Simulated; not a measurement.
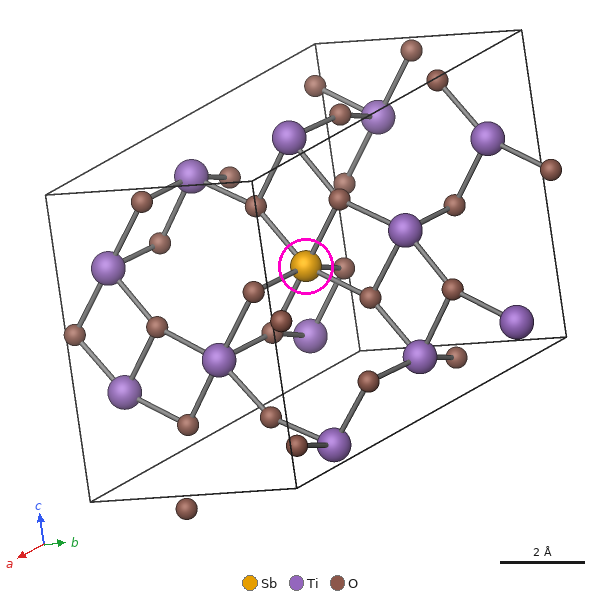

Ball-and-stick representation of a periodic structure, projected from a general direction. The edges of the supercell are marked. The host is TiO₂, in a cell of 30 sites, and the cell carries a charge of +1. A ring marks the defect's site.

Question: Where does the cell differ from the host, and how?

Answer: Antimony on a titanium site (a substitutional impurity). It is bonded to six O at about 2.0 Å. Some metal-metal contacts may not be counted.

The atoms were relaxed in the host's cell with DFT PBEsol, scalar-relativistic, plane waves, PAW.

The PBEsol relaxation behind this (30 atoms in its input) needed 25 s of wall time on 8 threads of Arm Neoverse V1, with a peak memory of 1.1 GiB. The machine was shared, and the program was a development build.
